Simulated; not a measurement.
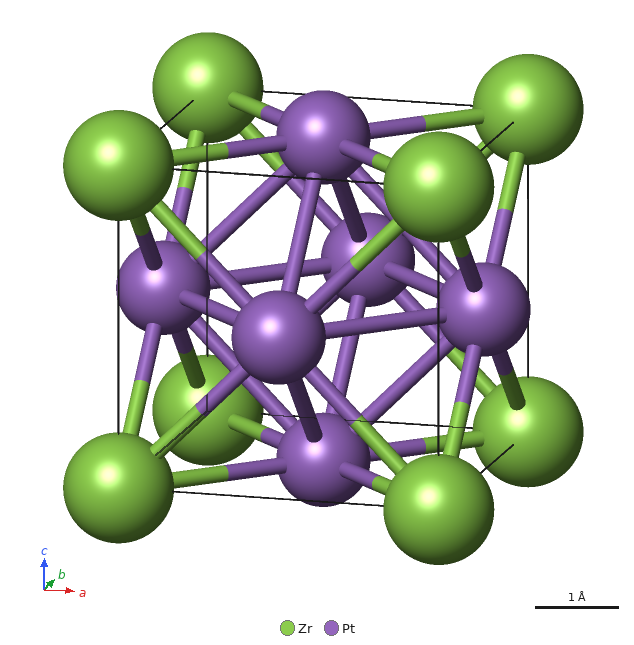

Ball-and-stick model, viewed slightly off an axis. The wireframe shows the conventional unit cell. Cell: a = 4.05 Å, b = 4.05 Å, c = 4.05 Å, α = 90.00°, β = 90.00°, γ = 90.00°.

Its origin is a structure as deposited in the Crystallography Open Database. Earlier steps of the study may have refined or changed the cell and positions. A calculation with the program used it as input.

**In words:**

The structure is one of ZrPt₃. The symmetry is that of Pm-3m (No. 221), on a primitive cubic lattice. Type of structure: Cu₃Au (L1₂) type. It has 4 atoms to the cell (1 Zr, 3 Pt). The Zr atoms are each bonded to twelve Pt in a cuboctahedral arrangement at about 2.9 Å. Pt bonds to eight Pt and four Zr in a cuboctahedral arrangement (about 2.9 Å to Pt, 2.9 Å to Zr). The bonds build a three-dimensional framework.

The calculation: unnamed code, DFT r2SCAN, scalar-relativistic, plane waves, PAW, with a basis cut at 500 eV, a 10×10×10 k-point mesh, Gaussian smearing of 0.1 eV, no spin polarisation.

**Is it conducting or gapped at this level?**

No gap: in this calculation bands cross the Fermi level.

**How charged are the atoms, by the Bader scheme?**

Zr +1.97 e; Pt -0.66 e.

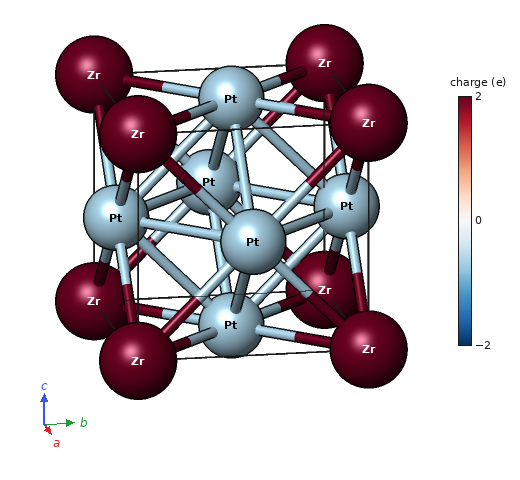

The atoms coloured by those charges. The run's cell of 4 atoms is drawn.

**Does the calculation find this structure at rest?**

No. All forces vanish to within 0.01 eV/Å. The pressure is -4.2 GPa, so the cell would contract.

The r2SCAN single point behind this (4 atoms in its input) took 77 s on one thread (processor not recorded). Command: `dft run input.yaml --threads 1 --pin off --max-ram 2560MiB --backend cpu --events-out ev --progress --plain --runs-dir out`. The program was a development build.
